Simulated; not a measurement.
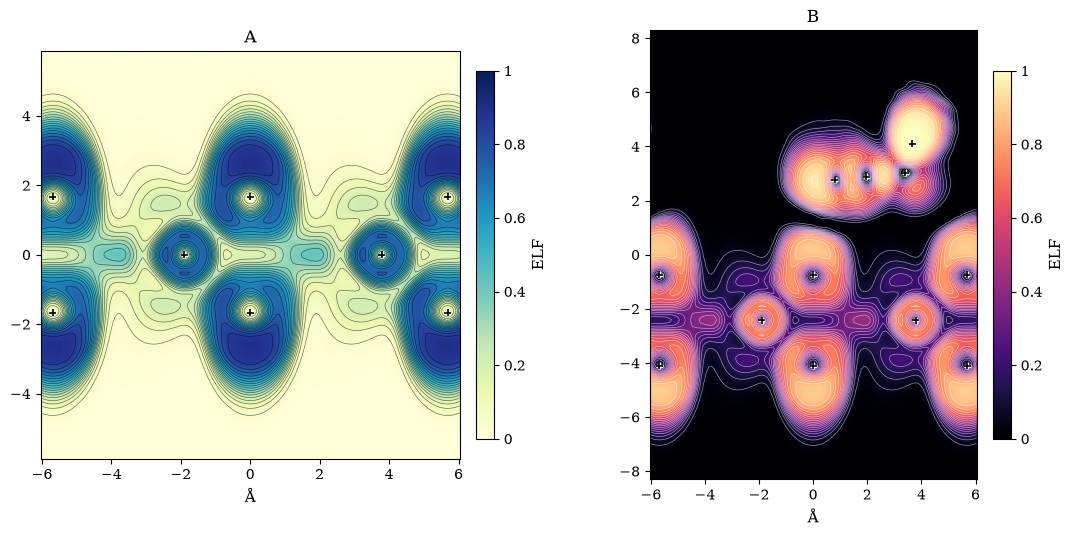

The electron localisation function of 2 systems, each on a plane through atoms (crosses mark nuclei in the plane).

Method: DFT PBE+D3(BJ), scalar-relativistic, plane waves, PAW.

System 1: MoSe₂ (slab), the (110) plane of the calculation cell, a cut from vacuum to vacuum. Computed without spin polarisation.

```xyz
12
Lattice="6.5654 0.0000 0.0000 -3.2827 5.6858 0.0000 0.0000 0.0000 19.3416" Properties=species:S:1:pos:R:3 pbc="T T T"
Se    3.2827    1.8952    8.0001
Se    1.6414    4.7381    8.0001
Se    0.0000    1.8952    8.0001
Se   -1.6413    4.7381    8.0001
Mo    1.6413    2.8429    9.6751
Mo    3.2827    0.0000    9.6751
Mo   -1.6413    2.8429    9.6751
Mo    0.0000    0.0000    9.6751
Se    3.2827    1.8952   11.3500
Se    1.6414    4.7381   11.3500
Se    0.0000    1.8952   11.3500
Se   -1.6413    4.7381   11.3500
```

System 2: Mo₄H₃C₂Se₈N (slab), the (110) plane of the calculation cell, a cut from vacuum to vacuum. Computed without spin polarisation.

```
CELL_PARAMETERS angstrom
6.56537 0.00000 0.00000
-3.28269 5.68578 0.00000
0.00000 0.00000 24.33189
ATOMIC_POSITIONS crystal
Se 0.66667 0.33333 0.32879
Se 0.66667 0.83333 0.32879
Se 0.16667 0.33333 0.32879
Se 0.16667 0.83333 0.32879
Mo 0.50000 0.49998 0.39763
Mo 0.50009 0.00020 0.39772
Mo 0.99984 0.49992 0.39774
Mo 0.99998 0.00004 0.39769
Se 0.66631 0.33356 0.46657
Se 0.66670 0.83321 0.46657
Se 0.16688 0.33324 0.46658
Se 0.16665 0.83359 0.46660
C 0.96644 0.03420 0.62183
C 0.83300 0.15482 0.61547
N 0.72667 0.25180 0.61057
H 0.00660 0.02837 0.66542
H 0.86521 0.85312 0.60639
H 0.13285 0.12658 0.59905
```

> Match each panel to its system.

Panel A is system 1, MoSe₂: the plane holds Se and Mo. Mo–Se (2.53 Å): the ELF is about 0.50 at the midpoint. Panel B is system 2, Mo₄H₃C₂Se₈N: the plane holds Se, Mo, C, N and H. C–H (1.10 Å): the ELF climbs to about 1 towards the hydrogen, as it does in any bond to H; an ordinary covalent bond to hydrogen.

Time and hardware: of two timed runs behind this (PBE+D3(BJ) relaxation; inputs of 12 to 18 atoms), the shorter took 35 s of wall time and the longer 14 min, on 4 threads of Arm Neoverse V1 or Intel Xeon Platinum 8259CL (Skylake/Cascade Lake). Launch command: `dft run input.yaml --threads 4 --pin off --max-ram 10240MiB --backend cpu --events-out ev --progress --plain --runs-dir out`. The hosts were shared, so the times are rough. The program was a development build.
